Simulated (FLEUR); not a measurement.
# Energy of AlAs along an even scaling of the cell

System: AlAs (F-43m, 2 atoms in the cell).
Method: Kohn-Sham DFT of a periodic cell, PBEsol, all-electron, no spin polarisation (FLEUR MaX-R8.1 (later development tree)).

The 7 runs differ only in the geometry, by an even scaling of the cell at fixed fractional positions. The structure derives from an entry of the Crystallography Open Database.

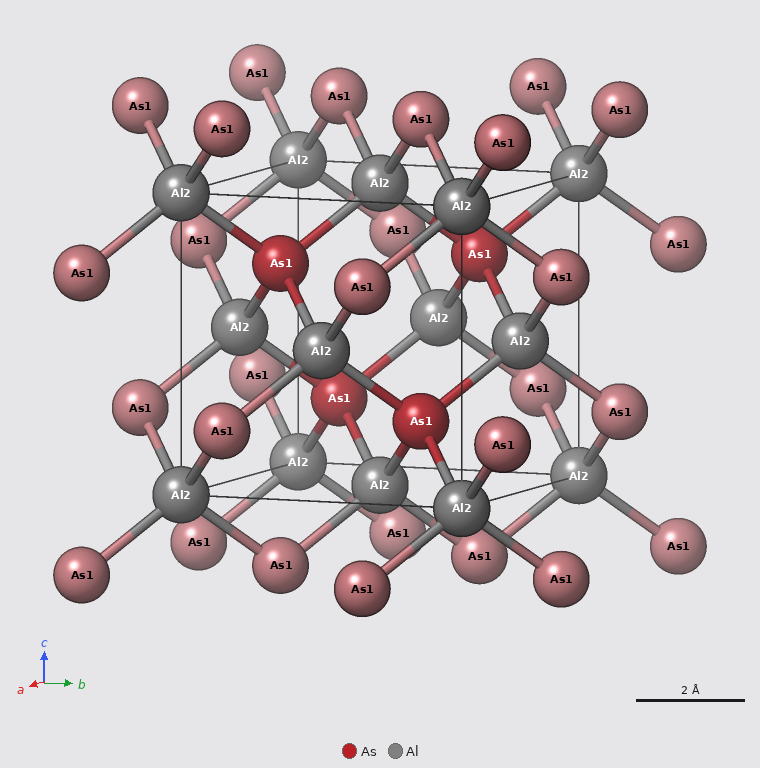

Figure 1. The structure of run 4 (ball-and-stick view of the cell 4 times as large as that of the calculation, set on its symmetry axes, seen slightly off an axis; neighbours outside the cell are drawn fainter; atoms are numbered from 1 in the order of the input).

**Input of run 4**
```
<?xml version="1.0" encoding="UTF-8" standalone="no"?>
<fleurInput fleurInputVersion="0.39">
   <comment>
      AlAs                                                                                                
   </comment>
   <calculationSetup>
      <cutoffs Kmax="5.03" Gmax="15.6" GmaxXC="15.6" numbands="0"/>
      <scfLoop itmax="60" minDistance="0.00001" maxIterBroyd="15" imix="Anderson" alpha="0.05" precondParam="0.0" spinf="2.0" sdNocoIR="T"/>
      <coreElectrons ctail="T" frcor="F" kcrel="0" coretail_lmax="0"/>
      <xcFunctional name="PBEs" relativisticCorrections="F"/>
      <magnetism jspins="1"/>
      <soc l_soc="F" theta="0.0" phi="0.0" spav="F"/>
      <expertModes spex="0" secvar="F"/>
      <geometryOptimization l_f="F" forcealpha="1.0" forcemix="BFGS" epsdisp="0.00001" epsforce="0.00001"/>
      <ldaU l_linMix="F" mixParam="0.05" spinf="1.0"/>
   </calculationSetup>
   <cell>
      <bzIntegration valenceElectrons="32.0" mode="hist" fermiSmearingEnergy="0.00183747">
         <kPointListSelection listName="default-1"/>
         <!-- k-points included here -->
         <xi:include xmlns:xi="http://www.w3.org/2001/XInclude" href="kpts.xml"> </xi:include>
      </bzIntegration>
      <!-- symmetry operations included here -->
      <xi:include xmlns:xi="http://www.w3.org/2001/XInclude" href="sym.xml"> </xi:include>
      <bulkLattice scale="1.0">
         <bravaisMatrix>
            <row-1>    0.0000000000000000     5.3486808230678395     5.3486808230678395</row-1>
            <row-2>    5.3486808230678395     0.0000000000000000     5.3486808230678395</row-2>
            <row-3>    5.3486808230678395     5.3486808230678395     0.0000000000000000</row-3>
         </bravaisMatrix>
      </bulkLattice>
   </cell>
   <atomSpecies>
      <species name="Arsenic (As)" element="As" atomicNumber="33">
         <mtSphere radius="2.21" gridPoints="753" logIncrement="0.016"/>
         <atomicCutoffs lmax="9" lnonsphr="9"/>
         <electronConfig flipSpins="F">
            <coreConfig>(1s1/2) (2s1/2) (2p1/2) (2p3/2) (3s1/2)</coreConfig>
            <valenceConfig>(3p1/2) (3p3/2) (4s1/2) (3d3/2) (3d5/2) (4p1/2) (4p3/2)</valenceConfig>
            <stateOccupation state="(4p1/2)" spinUp="0.500000" spinDown="0.500000"/>
            <stateOccupation state="(4p3/2)" spinUp="1.000000" spinDown="1.000000"/>
         </electronConfig>
         <energyParameters s="4" p="4" d="3" f="4"/>
         <lo type="SCLO" l="1" n="3" eDeriv="0"/>
         <lo type="SCLO" l="1" n="3" eDeriv="1"/>
         <lo type="HELO" l="2" n="4" eDeriv="0"/>
         <lo type="HELO" l="2" n="4" eDeriv="1"/>
         <lo type="SCLO" l="0" n="4" eDeriv="2"/>
         <lo type="SCLO" l="3" n="4" eDeriv="2"/>
      </species>
      <species name="Aluminum (Al)" element="Al" atomicNumber="13">
         <mtSphere radius="1.95" gridPoints="665" logIncrement="0.017"/>
         <atomicCutoffs lmax="8" lnonsphr="8"/>
         <electronConfig flipSpins="F">
            <coreConfig>(1s1/2)</coreConfig>
            <valenceConfig>(2s1/2) (2p1/2) (2p3/2) (3s1/2) (3p1/2) (3p3/2)</valenceConfig>
            <stateOccupation state="(3p1/2)" spinUp="0.166667" spinDown="0.166667"/>
            <stateOccupation state="(3p3/2)" spinUp="0.333333" spinDown="0.333333"/>
         </electronConfig>
         <energyParameters s="3" p="3" d="3" f="4"/>
         <lo type="SCLO" l="0" n="2" eDeriv="0"/>
         <lo type="SCLO" l="1" n="2" eDeriv="0"/>
         <lo type="SCLO" l="2" n="3" eDeriv="2"/>
         <lo type="SCLO" l="3" n="4" eDeriv="2"/>
      </species>
   </atomSpecies>
   <atomGroups>
      <atomGroup species="Arsenic (As)">
         <relPos label="                   1">-1.000/4.000 -1.000/4.000 -1.000/4.000</relPos>
         <force calculate="T" relaxXYZ="TTT"/>
      </atomGroup>
      <atomGroup species="Aluminum (Al)">
         <relPos label="                   2">.0000000000 .0000000000 .0000000000</relPos>
         <force calculate="T" relaxXYZ="TTT"/>
      </atomGroup>
   </atomGroups>
   <output dos="F" band="F" slice="F">
      <checks vchk="F" cdinf="F"/>
      <bandDOS minEnergy="-.5*Htr" maxEnergy="0.5*Htr" sigma="0.015" storeEVData="T"/>
      <vacuumDOS vacdos="F" integ="F" star="F" nstars="0" locx1="0.0" locy1="0.0" locx2="0.0" locy2="0.0" nstm="0" tworkf="0.0"/>
      <unfoldingBand unfoldBand="F" supercellX="1" supercellY="1" supercellZ="1"/>
      <plotting iplot="0" polar="F">
         <plot TwoD="T" vec1="  1.0  0.0  0.0" vec2="  0.0  1.0  0.0" vec3="  0.0  0.0  1.0" zero="  0.0  0.0  0.0" file="plot"/>
      </plotting>
      <chargeDensitySlicing numkpt="0" minEigenval="0.0" maxEigenval="0.0" nnne="0" pallst="F"/>
      <specialOutput eonly="F"/>
      <moessbauerParams electricFieldGradient="T" isomerShift="T" coreHyperfine="T" valenceHyperfine="T"/>
      <magneticCircularDichroism mcd="F" energyLo="-10.0" energyUp="0.0"/>
   </output>
  <!-- We include the file relax.xml here to enable relaxations (see documentation) -->
  <xi:include xmlns:xi="http://www.w3.org/2001/XInclude" href="relax.xml"> <xi:fallback/> </xi:include>
</fleurInput>
```

Command:
```bash
inpgen -f crystal.txt -profile fastHighL; fleur_MPI
```

Lattice vectors (Å) and fractional positions of run 4:
```
   0.000000    2.830400    2.830400
   2.830400    0.000000    2.830400
   2.830400    2.830400    0.000000
As  0.750000  0.750000  0.750000
Al  0.000000  0.000000  0.000000
```

Run 6 has the same physical settings and fractional positions; its lattice vectors (Å) are:
```
   0.000000    2.867646    2.867646
   2.867646    0.000000    2.867646
   2.867646    2.867646    0.000000
```

**Results, with one run withheld**

| run | volume per atom (Å³) | free energy per atom, from the lowest run given (meV) | gap on the mesh (eV) |
| --- | --- | --- | --- |
| 1 | 21.314 | 25.48 | 1.22 |
| 2 | 21.768 | 11.98 | 1.26 |
| 3 | 22.221 | 3.65 | 1.29 |
| 4 | 22.675 | 0.00 | 1.33 |
| 5 | 23.128 | 0.56 | 1.36 |
| 6 | 23.582 | ? | ? |
| 7 | 24.035 | 12.67 | 1.42 |

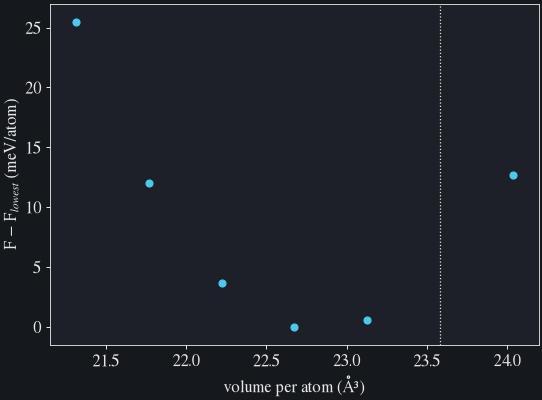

Figure 2. Free energy per atom of the runs given; the dotted line marks run 6.

Fit the runs given and predict run 6.

A cubic polynomial in V^(−2/3) (the Birch–Murnaghan form), fitted to the 6 runs given, misses them by at most 0.01 meV per atom. With x = V^(−2/3) − 0.12549 Å⁻², it reads F = 0.92291 + 1884.1 x + 7.5093e+05 x² + 5.9784e+05 x³ (meV per atom). At run 6 it gives 4.91 meV per atom, and the run itself gives 4.92. The fit has its minimum at 22.837 Å³ per atom, where V d²F/dV² gives 72.1 GPa: the bulk modulus at this level, since symmetry fixes the shape and the positions. The gap on the mesh goes, without turning, from 1.22 eV in run 1 to 1.42 eV in run 7; run 6 has 1.39 eV. These are gaps of this functional on this mesh, which can miss the band edges; they aren't the measured gap.

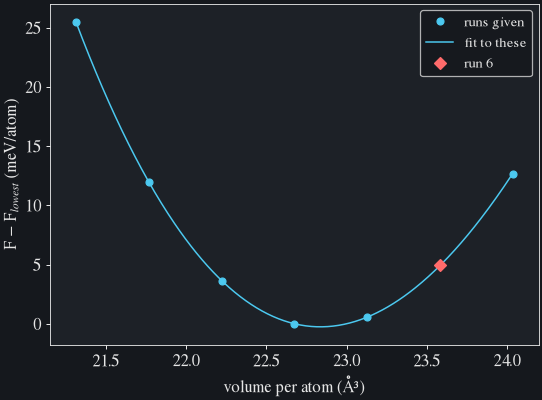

Figure 3. The fit and the withheld run.

**Output (run 6)**
```
Welcome to FLEUR        (www.flapw.de)
      MaX-Release 8.1          (www.max-centre.eu)

 ========== k-point set info ==========
 Selected k-point list: default-1
 k-point list type: mesh
 8 x 8 x 8
 Number of k points: 29

 ------------Calculation Setup---------------------------
 Number of MPI-tasks      :            1
 Number of PE/node        :            1
 Number of OMP-threads    :            1
 Most efficient MPI parallelization for:
           1          29
 Additional eigenvalue parallelization possible
 Number of basis functions:          785
 Approximate size of matrices (H+S) per k-point:         0.018 GB
 --------------------------------------------------------

 Iteration:     1   Distance:       6.21409076 me/bohr^3

 Iteration:     2   Distance:       5.82281517 me/bohr^3

 Iteration:     3   Distance:       2.25426519 me/bohr^3

 Iteration:     4   Distance:       0.97842161 me/bohr^3

 Iteration:     5   Distance:       0.87097304 me/bohr^3

 Iteration:     6   Distance:       0.14024712 me/bohr^3

 Iteration:     7   Distance:       0.05855820 me/bohr^3

 Iteration:     8   Distance:       0.02231992 me/bohr^3

 Iteration:     9   Distance:       0.00391029 me/bohr^3

 Iteration:    10   Distance:       0.00450534 me/bohr^3

 Iteration:    11   Distance:       0.00048741 me/bohr^3

 Iteration:    12   Distance:       0.00028840 me/bohr^3

 Iteration:    13   Distance:       0.00004953 me/bohr^3

 Iteration:    14   Distance:       0.00000562 me/bohr^3

 ********************************************************************
 Run finished successfully
 Stop message:
   all done
 ********************************************************************
```

Wall time of the runs with 2 atoms in the input: PBEsol equation of state (6 runs), 2.1 to 2.9 min each; PBEsol single point, 2.5 min. They ran on one thread of Arm Neoverse V2. Each time covers all that its run computed. The hosts were shared, so the times are rough.
